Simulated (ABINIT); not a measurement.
# CuO (Tenorite) (Cc) in ABINIT: a series of runs

Aim: see how the results for CuO (Tenorite) move with the level of theory and the settings. Levels: PBEsol, LDA. Tasks: single point.

All numbers are computed with ABINIT 10.8.3 (patched build); they aren't measurements. Logs are shortened: lines on timing, memory, paths and dates and some standing lists are left out, and cuts for length are marked. The log counts tension as positive stress, the text compression.

## (1) The crystal as given

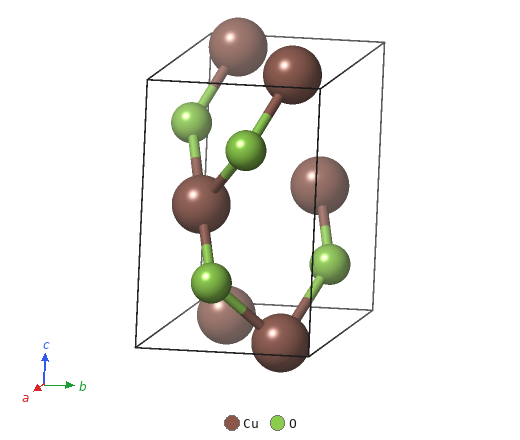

The structure, seen slightly off an axis (copper brown, oxygen green).

## (2) Single point, PBEsol

The input, run.abi:

```
pp_dirpath "./"
pseudos "Cu.upf, O.upf"

acell 5.4877344662 5.4877344662 9.6982634442
rprim
     0.8073908068    -0.5900170210     0.0000000000
     0.8073908068     0.5900170210     0.0000000000
    -0.1676807457     0.0000000000     0.9858413501
ntypat 2
znucl 29 8
natom 4
typat 1 1 2 2
xred
     0.4968000000     0.0032000000     0.5000000000
     0.0032000000     0.4968000000     0.0000000000
     0.4056000000     0.5714000000     0.7537000000
     0.5714000000     0.4056000000     0.2537000000
chkprim 0
chksymtnons 0
tolsym 1.0e-6

ecut 42.0

kptopt 1
ngkpt 8 8 4
nshiftk 1
shiftk 0.0 0.0 0.0

ixc -116133

nband 30
occopt 3
tsmear 0.05 eV

nstep 100
tolvrs 1.0e-10

iomode 3
prtwf 0
prtden 0
prteig 0
prtebands 0
```

Potentials or basis: PseudoDojo NC SR PBEsol v0.4.1 standard.

Started as:

```console
$ abinit run.abi > log 2>&1
```

run.abo:

```text
.Version 10.8.3 of ABINIT
 Symmetries : space group Cc (#  9); Bravais mC (1-face-center monocl.)
================================================================================
 Values of the parameters that define the memory need of the present run
     intxc =       0    ionmov =       0      iscf =       7    lmnmax =       6
     lnmax =       6     mgfft =      60  mpssoang =       3    mqgrid =    3001
     natom =       4  nloc_mem =       1    nspden =       1   nspinor =       1
    nsppol =       1      nsym =       2    n1xccc =    2501    ntypat =       2
    occopt =       3   xclevel =       2
       mpw =        3591          nfft =       77760          nkpt =          78
================================================================================
================================================================================

--------------------------------------------------------------------------------
------------- Echo of variables that govern the present computation ------------
--------------------------------------------------------------------------------
 -outvars: echo values of preprocessed input variables --------
            acell      5.4877344662E+00  5.4877344662E+00  9.6982634442E+00 Bohr
              amu      6.35460000E+01  1.59994000E+01
          chkprim           0
      chksymtnons           0
             ecut      4.20000000E+01 Hartree
                       outvar_i_n : Printing only first  50 k-points.
              ixc     -116133
                       outvar_i_n : Printing only first  50 k-points.
         kptrlatt        8    0    0      0    8    0      0    0    4
          kptrlen      3.87930538E+01
            natom           4
            nband          30
            ngfft          36      36      60
             nkpt          78
            nstep         100
             nsym           2
           ntypat           2
                       prtocc : prtvol=0, do not print more k-points.
           occopt           3
           prtden           0
        prtebands           0
           prteig           0
            prtwf           0
            rprim      8.0739080680E-01 -5.9001702100E-01  0.0000000000E+00
                       8.0739080680E-01  5.9001702100E-01  0.0000000000E+00
                      -1.6768074570E-01  0.0000000000E+00  9.8584135010E-01
          spgroup           9
           tolsym      1.00000000E-06
           tolvrs      1.00000000E-10
           tsmear      1.83746611E-03 Hartree
            typat      1  1  2  2
                       outvars : Printing only first  50 k-points.
           xangst      7.4204782201E-01 -8.4573423939E-01  2.5297181947E+00
                       1.1723249992E+00  8.4573423939E-01  0.0000000000E+00
                       1.6421232316E+00  2.8408171979E-01  3.8132972067E+00
                       2.0724004088E+00 -2.8408171979E-01  1.2835790120E+00
            xcart      1.4022671559E+00 -1.5982060877E+00  4.7804745637E+00
                       2.2153731791E+00  1.5982060877E+00  0.0000000000E+00
                       3.1031631726E+00  5.3683664779E-01  7.2060873574E+00
                       3.9162691958E+00 -5.3683664779E-01  2.4256127936E+00
             xred      4.9680000000E-01  3.2000000000E-03  5.0000000000E-01
                       3.2000000000E-03  4.9680000000E-01  0.0000000000E+00
                       4.0560000000E-01  5.7140000000E-01  7.5370000000E-01
                       5.7140000000E-01  4.0560000000E-01  2.5370000000E-01
            znucl       29.00000    8.00000

================================================================================

 chkinp: Checking input parameters for consistency.

================================================================================
== DATASET  1 ==================================================================

--- !DatasetInfo
iteration_state: {dtset: 1, }
dimensions: {natom: 4, nkpt: 78, mband: 30, nsppol: 1, nspinor: 1, nspden: 1, mpw: 3591, }
cutoff_energies: {ecut:  42.0, pawecutdg:  -1.0, }
electrons: {nelect:   5.00000000E+01, charge:   0.00000000E+00, occopt:   3.00000000E+00, tsmear:   1.83746611E-03, }
meta: {optdriver: 0, ionmov: 0, optcell: 0, iscf: 7, paral_kgb: 0, }
...

 Real(R)+Recip(G) space primitive vectors, cartesian coordinates (Bohr,Bohr^-1):
 R(1)=  4.4307464 -3.2378567  0.0000000  G(1)=  0.1128478 -0.1544231  0.0191942
 R(2)=  4.4307464  3.2378567  0.0000000  G(2)=  0.1128478  0.1544231  0.0191942
[... 57 lines left out ...]
lattice_angles: [ 97.781,  97.781,  72.316, ] # degrees, (23, 13, 12)
lattice_volume:   2.7432508E+02
convergence: {deltae:  2.387E-12, res2:  5.293E-11, residm:  2.924E-05, diffor: null, }
etotal    :  -4.11804807E+02
entropy   :   0.00000000E+00
fermie    :   2.52211175E-01
cartesian_stress_tensor: # hartree/bohr^3
- [  1.57246320E-04,   0.00000000E+00,   3.15161232E-05, ]
- [  0.00000000E+00,   5.55401794E-05,   0.00000000E+00, ]
- [  3.15161232E-05,   0.00000000E+00,   1.97625413E-04, ]
pressure_GPa:  -4.0249E+00
xred      :
- [  4.9680E-01,   3.2000E-03,   5.0000E-01, Cu]
- [  3.2000E-03,   4.9680E-01,   0.0000E+00, Cu]
- [  4.0560E-01,   5.7140E-01,   7.5370E-01,  O]
- [  5.7140E-01,   4.0560E-01,   2.5370E-01,  O]
cartesian_forces: # hartree/bohr
- [ -1.15916573E-02,  -6.27326756E-03,   4.43352408E-03, ]
- [ -1.15916573E-02,   6.27326756E-03,   4.43352408E-03, ]
- [  1.15916573E-02,  -8.42676419E-03,  -4.43352408E-03, ]
- [  1.15916573E-02,   8.42676419E-03,  -4.43352408E-03, ]
force_length_stats: {min:   1.39059894E-02, max:   1.50011003E-02, mean:   1.44535448E-02, }
...

 Integrated electronic density in atomic spheres:
 ------------------------------------------------
 Atom  Sphere_radius  Integrated_density
    1        2.00000         17.29480706
    2        2.00000         17.29480706
    3        2.00000          6.17942770
    4        2.00000          6.17942770
================================================================================

 ----iterations are completed or convergence reached----

 Mean square residual over all n,k,spin=   37.575E-09; max=  29.243E-06
 reduced coordinates (array xred) for    4 atoms
       0.496800000000      0.003200000000      0.500000000000
       0.003200000000      0.496800000000      0.000000000000
       0.405600000000      0.571400000000      0.753700000000
       0.571400000000      0.405600000000      0.253700000000
 rms dE/dt=  5.8261E-02; max dE/dt=  7.1675E-02; dE/dt below (all hartree)
    1       0.031051514666      0.071675397960     -0.061197810370
    2       0.071675397960      0.031051514666     -0.061197810370
    3      -0.078640585857     -0.024071275392      0.061280571552
    4      -0.024071275392     -0.078640585857      0.061280571552

 cartesian coordinates (angstrom) at end:
    1      0.74204782201009    -0.84573423938773     2.52971819471002
    2      1.17232499922203     0.84573423938773     0.00000000000000
    3      1.64212323155057     0.28408171979434     3.81329720670589
    4      2.07240040876251    -0.28408171979434     1.28357901199587

 cartesian forces (hartree/bohr) at end:
    1     -0.01159165732291    -0.00627326755530     0.00443352408015
    2     -0.01159165732291     0.00627326755530     0.00443352408015
    3      0.01159165732291    -0.00842676418638    -0.00443352408015
    4      0.01159165732291     0.00842676418638    -0.00443352408015
 frms,max,avg= 8.3507440E-03 1.1591657E-02  -8.493E-07  0.000E+00 -4.473E-06 h/b

 cartesian forces (eV/Angstrom) at end:
    1     -0.59606698542552    -0.32258438774422     0.22798097456202
    2     -0.59606698542552     0.32258438774422     0.22798097456202
    3      0.59606698542552    -0.43332163689281    -0.22798097456202
    4      0.59606698542552     0.43332163689281    -0.22798097456202
 frms,max,avg= 4.2941252E-01 5.9606699E-01  -4.367E-05  0.000E+00 -2.300E-04 e/A
 length scales=  5.487734466200  5.487734466200  9.698263444200 bohr
              =  2.903984017030  2.903984017030  5.132099996523 angstroms
 Fermi (or HOMO) energy (hartree) =   0.25221   Average Vxc (hartree)=  -0.46265
 Eigenvalues (hartree) for nkpt=  78  k points:
 kpt#   1, nband= 30, wtk=  0.00391, kpt=  0.0000  0.0000  0.0000 (reduced coord)
  -3.87218   -3.87215   -2.31859   -2.31859   -2.31729   -2.31696   -2.30187   -2.30185
  -0.47854   -0.42868   -0.05156    0.04584    0.05971    0.12834    0.13021    0.13252
   0.14213    0.15129    0.15335    0.16208    0.16941    0.17412    0.17693    0.19477
   0.26010    0.28555    0.31133    0.46719    0.54676    0.73564
      occupation numbers for kpt#   1
   2.00000    2.00000    2.00000    2.00000    2.00000    2.00000    2.00000    2.00000
   2.00000    2.00000    2.00000    2.00000    2.00000    2.00000    2.00000    2.00000
   2.00000    2.00000    2.00000    2.00000    2.00000    2.00000    2.00000    2.00000
   0.02689    0.00000    0.00000    0.00000    0.00000    0.00000
 prteigrs : prtvol=0 or 1, do not print more k-points.

--- !EnergyTerms
iteration_state     : {dtset: 1, }
comment             : Components of total free energy in Hartree
kinetic             :  1.95996248915514E+02
hartree             :  1.35302330849116E+02
xc                  : -5.43571696498180E+01
Ewald energy        : -2.48309193655790E+02
psp_core            :  1.01572899255766E+01
local_psp           : -3.78502604345047E+02
non_local_psp       : -7.20910603380659E+01
internal            : -4.11804158298513E+02
'-kT*entropy'       : -6.48851163499753E-04
total_energy        : -4.11804807149677E+02
total_energy_eV     : -1.12057796653016E+04
band_energy         : -4.11207775399382E+01
...

 Cartesian components of stress tensor (hartree/bohr^3)
  sigma(1 1)=  1.57246320E-04  sigma(3 2)=  0.00000000E+00
  sigma(2 2)=  5.55401794E-05  sigma(3 1)=  3.15161232E-05
  sigma(3 3)=  1.97625413E-04  sigma(2 1)=  0.00000000E+00

-Cartesian components of stress tensor (GPa)         [Pressure= -4.0249E+00 GPa]
- sigma(1 1)=  4.62634646E+00  sigma(3 2)=  0.00000000E+00
- sigma(2 2)=  1.63404849E+00  sigma(3 1)=  9.27236357E-01
- sigma(3 3)=  5.81434040E+00  sigma(2 1)=  0.00000000E+00

== END DATASET(S) ==============================================================
================================================================================

 -outvars: echo values of variables after computation  --------
            acell      5.4877344662E+00  5.4877344662E+00  9.6982634442E+00 Bohr
           etotal     -4.1180480715E+02
            fcart     -1.1591657323E-02 -6.2732675553E-03  4.4335240802E-03
                      -1.1591657323E-02  6.2732675553E-03  4.4335240802E-03
                       1.1591657323E-02 -8.4267641864E-03 -4.4335240802E-03
                       1.1591657323E-02  8.4267641864E-03 -4.4335240802E-03
            rprim      8.0739080680E-01 -5.9001702100E-01  0.0000000000E+00
                       8.0739080680E-01  5.9001702100E-01  0.0000000000E+00
                      -1.6768074570E-01  0.0000000000E+00  9.8584135010E-01
           strten      1.5724632022E-04  5.5540179365E-05  1.9762541319E-04
                       0.0000000000E+00  3.1516123208E-05  0.0000000000E+00
           xangst      7.4204782201E-01 -8.4573423939E-01  2.5297181947E+00
                       1.1723249992E+00  8.4573423939E-01  0.0000000000E+00
                       1.6421232316E+00  2.8408171979E-01  3.8132972067E+00
                       2.0724004088E+00 -2.8408171979E-01  1.2835790120E+00
             xred      4.9680000000E-01  3.2000000000E-03  5.0000000000E-01
                       3.2000000000E-03  4.9680000000E-01  0.0000000000E+00
                       4.0560000000E-01  5.7140000000E-01  7.5370000000E-01
                       5.7140000000E-01  4.0560000000E-01  2.5370000000E-01
 Calculation completed.
```

Wall time 7.6 min (1 thread of Intel Xeon Platinum 8259CL at 2.50GHz (Skylake/Cascade Lake), shared host); peak memory 0.2 GiB.

Results:

- Free energy: -11205.7797 eV
- Pressure: -4.0 GPa
- Largest force: 0.771 eV/Å
- Band gap on the k mesh: none (metal or under the smearing width)
- Valence electrons inside the program's atomic spheres: Cu 17.29; O 6.18

Forces on the atoms (eV/Å):
```
Cu  -0.596 -0.323  0.228
Cu  -0.596  0.323  0.228
O    0.596 -0.433 -0.228
O    0.596  0.433 -0.228
```

Caveat: the run has no spin polarisation, though such a crystal can be magnetic; semilocal functionals often make such compounds metallic where correlation or magnetic order opens a gap, which also shifts bond lengths. With open d or f shells a metallic result of PBEsol can be an artefact of self-interaction; +U or a hybrid may open a gap.

## (3) Single point, LDA

The input, run.abi:

```
# Pseudopotentials
pp_dirpath "./"
pseudos "Cu.upf, O.upf"

# Structure
acell 3*1.0
rprim
     4.4307463581    -3.2378567419     0.0000000000
     4.4307463581     3.2378567419     0.0000000000
    -1.6262120467     0.0000000000     9.5609491272
ntypat 2
znucl 29 8
natom 4
typat 1 1 2 2
xred
     0.4968000000     0.0032000000     0.5000000000
     0.0032000000     0.4968000000     0.0000000000
     0.4056000000     0.5714000000     0.7537000000
     0.5714000000     0.4056000000     0.2537000000
chkprim 0
chksymtnons 0
tolsym 1.0e-6

# Plane-wave basis
ecut 46.0

# k points
kptopt 1
ngkpt 8 8 4
nshiftk 1
shiftk 0.0 0.0 0.0

# Exchange and correlation
ixc 7

# Bands and occupations
nband 30
occopt 3
tsmear 0.00183747

# SCF cycle
nstep 100
tolvrs 1.0e-10

# Output
iomode 3
prtwf 0
prtden 0
prteig 0
prtebands 0
```

Potentials or basis: PseudoDojo NC SR LDA v0.4.1 standard.

Started as:

```console
$ abinit run.abi > log 2>&1
```

run.abo:

```text
.Version 10.8.3 of ABINIT
 Symmetries : space group Cc (#  9); Bravais mC (1-face-center monocl.)
================================================================================
 Values of the parameters that define the memory need of the present run
     intxc =       0    ionmov =       0      iscf =       7    lmnmax =       6
     lnmax =       6     mgfft =      60  mpssoang =       3    mqgrid =    3001
     natom =       4  nloc_mem =       1    nspden =       1   nspinor =       1
    nsppol =       1      nsym =       2    n1xccc =    2501    ntypat =       2
    occopt =       3   xclevel =       1
       mpw =        4107          nfft =       77760          nkpt =          78
================================================================================
================================================================================

--------------------------------------------------------------------------------
------------- Echo of variables that govern the present computation ------------
--------------------------------------------------------------------------------
 -outvars: echo values of preprocessed input variables --------
            acell      1.0000000000E+00  1.0000000000E+00  1.0000000000E+00 Bohr
              amu      6.35460000E+01  1.59994000E+01
          chkprim           0
      chksymtnons           0
             ecut      4.60000000E+01 Hartree
                       outvar_i_n : Printing only first  50 k-points.
              ixc           7
                       outvar_i_n : Printing only first  50 k-points.
[... 212 lines left out ...]
total_energy_eV     : -1.12072685400060E+04
band_energy         : -4.15033906754036E+01
...

 Cartesian components of stress tensor (hartree/bohr^3)
  sigma(1 1)=  3.63110700E-04  sigma(3 2)=  0.00000000E+00
  sigma(2 2)=  1.99681716E-04  sigma(3 1)=  4.69005863E-06
  sigma(3 3)=  4.21897510E-04  sigma(2 1)=  0.00000000E+00

-Cartesian components of stress tensor (GPa)         [Pressure= -9.6569E+00 GPa]
- sigma(1 1)=  1.06830856E+01  sigma(3 2)=  0.00000000E+00
- sigma(2 2)=  5.87483890E+00  sigma(3 1)=  1.37986289E-01
- sigma(3 3)=  1.24126533E+01  sigma(2 1)=  0.00000000E+00

== END DATASET(S) ==============================================================
================================================================================

 -outvars: echo values of variables after computation  --------
            acell      1.0000000000E+00  1.0000000000E+00  1.0000000000E+00 Bohr
           etotal     -4.1185952229E+02
            fcart     -1.1027481128E-02 -5.7529254976E-03  4.1338076184E-03
                      -1.1027481128E-02  5.7529254976E-03  4.1338076184E-03
                       1.1027481128E-02 -1.0466744265E-02 -4.1338076184E-03
                       1.1027481128E-02  1.0466744265E-02 -4.1338076184E-03
            rprim      4.4307463581E+00 -3.2378567419E+00  0.0000000000E+00
                       4.4307463581E+00  3.2378567419E+00  0.0000000000E+00
                      -1.6262120467E+00  0.0000000000E+00  9.5609491272E+00
           strten      3.6311070008E-04  1.9968171565E-04  4.2189751018E-04
                       0.0000000000E+00  4.6900586291E-06  0.0000000000E+00
           xangst      7.4204782189E-01 -8.4573423942E-01  2.5297181946E+00
                       1.1723249992E+00  8.4573423942E-01  0.0000000000E+00
                       1.6421232314E+00  2.8408171980E-01  3.8132972066E+00
                       2.0724004087E+00 -2.8408171980E-01  1.2835790120E+00
             xred      4.9680000000E-01  3.2000000000E-03  5.0000000000E-01
                       3.2000000000E-03  4.9680000000E-01  0.0000000000E+00
                       4.0560000000E-01  5.7140000000E-01  7.5370000000E-01
                       5.7140000000E-01  4.0560000000E-01  2.5370000000E-01
 Calculation completed.
```

It took 4.2 min on 1 thread of Intel Xeon 6975P-C (Granite Rapids), shared host; peak memory 0.21 GiB.

Results:

```
Free energy                                           : -11207.2685 eV
Pressure                                              : -9.7 GPa
Largest force                                         : 0.810 eV/Å
Band gap on the k mesh                                : none (metal or under the smearing width)
Valence electrons inside the program's atomic spheres : Cu 17.30; O 6.17
```

Forces in eV/Å, atoms in the order of the input:
```
Cu  -0.567 -0.296  0.213
Cu  -0.567  0.296  0.213
O    0.567 -0.538 -0.213
O    0.567  0.538 -0.213
```

Stress tensor (GPa, compression positive):
```
-10.68   0.00  -0.14
  0.00  -5.87   0.00
 -0.14   0.00 -12.41
```

Levels at points of the mesh, in eV from the Fermi level:
```csv
k point,band 22,band 23,band 24,band 25,band 26,band 27,band 28,band 29
"(0.00, 0.00, 0.00)",-2.14,-2.06,-1.57,0.22,0.90,1.67,5.91,7.97
"(0.50, 0.00, 0.00)",-1.51,-1.44,-1.32,-0.06,0.27,4.70,6.15,6.79
"(0.50, 0.50, 0.00)",-2.04,-1.67,-1.13,-0.59,1.05,3.22,6.82,8.37
"(0.00, 0.00, 0.50)",-2.16,-1.42,-1.42,0.22,0.22,3.85,3.85,11.49
"(0.50, 0.00, 0.50)",-2.06,-1.66,-1.52,-0.08,0.73,4.99,6.34,7.92
"(0.50, 0.50, 0.50)",-1.58,-1.21,-1.21,-0.43,-0.43,5.08,5.08,8.77
```

Caveat: the run has no spin polarisation, though such a crystal can be magnetic; semilocal functionals often make such compounds metallic where correlation or magnetic order opens a gap, which also shifts bond lengths.
